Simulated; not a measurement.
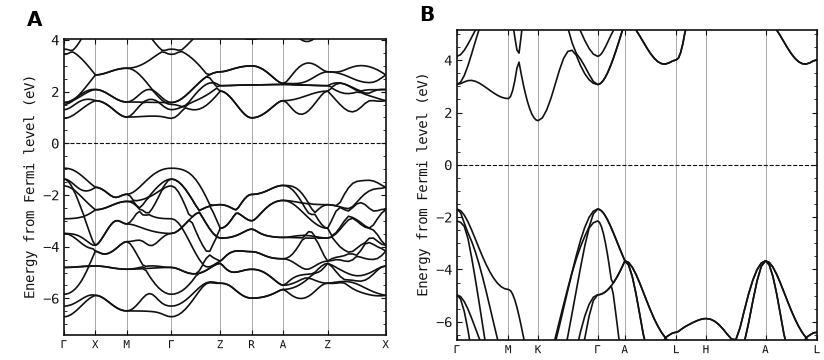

Two computed band structures (energies from the Fermi level, put mid-gap where there is a gap).

Match each plot to its system.
1. TiO2, space group P4_2/mnm, 6 atoms in the cell; PBE, the program
2. C, space group P6_3/mmc (No. 194), 4 atoms in the cell; PBE, the program

Answer. A is 1 (TiO2: gap 1.9 eV, path Γ–X–M–Γ–Z–R–A–Z–X); B is 2 (C: gap 3.4 eV, path Γ–M–K–Γ–A–L–H–A–L).

Of two timed runs behind this, the shorter took 15 s of wall time and the longer 57 s, on 1 to 2 threads of Intel Xeon 6975P-C (Granite Rapids) or Intel Xeon Platinum 8488C (Sapphire Rapids). Shared hosts; development build.
